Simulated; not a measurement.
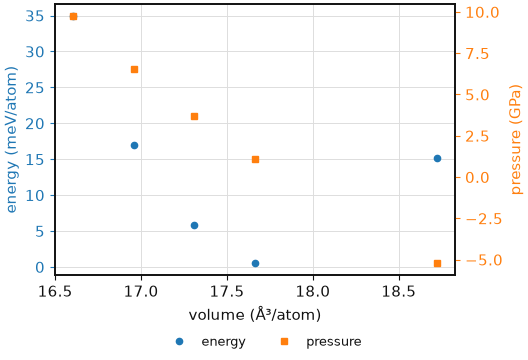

Plotted: energy and pressure against volume for TiAs, space group P6_3/mmc (No. 194).

Cell as given: a = 3.680 Å, b = 3.680 Å, c = 6.024 Å, α = 90.00°, β = 90.00°, γ = 120.00°; 4 atoms.

Computed with an electronic-structure code: plane-wave DFT, no spin polarisation; energies at scaled volumes of the given cell, shape and fractions fixed, counted from the fit's minimum, third-order Birch-Murnaghan fit. Level: PBE.

- k mesh: 8×8×5
- occupations: Fermi–Dirac
- smearing width: 0.05 eV
- potentials: built-in PAW
- wave cutoff: 420 eV
- density cutoff: 1680 eV

The points at volume 18.02 Å³/atom and 18.37 Å³/atom are left out of the plot. What values does the calculation give there?

```csv
volume (Å³/atom),energy (meV/atom),pressure (GPa)
18.02,0.73,-1.22
18.37,5.77,-3.31
```

Limits of the calculation: the atomic fractions, and in a volume scan the shape, are frozen while scaling, which makes layered, chain and framework solids too stiff.

Cost: a run of the PBE equation of state behind this (4 atoms in its input) needed 25 s (wall time) on one thread of Intel Xeon at 2.3 GHz. The host was shared, so the time is rough. The program was a development build.
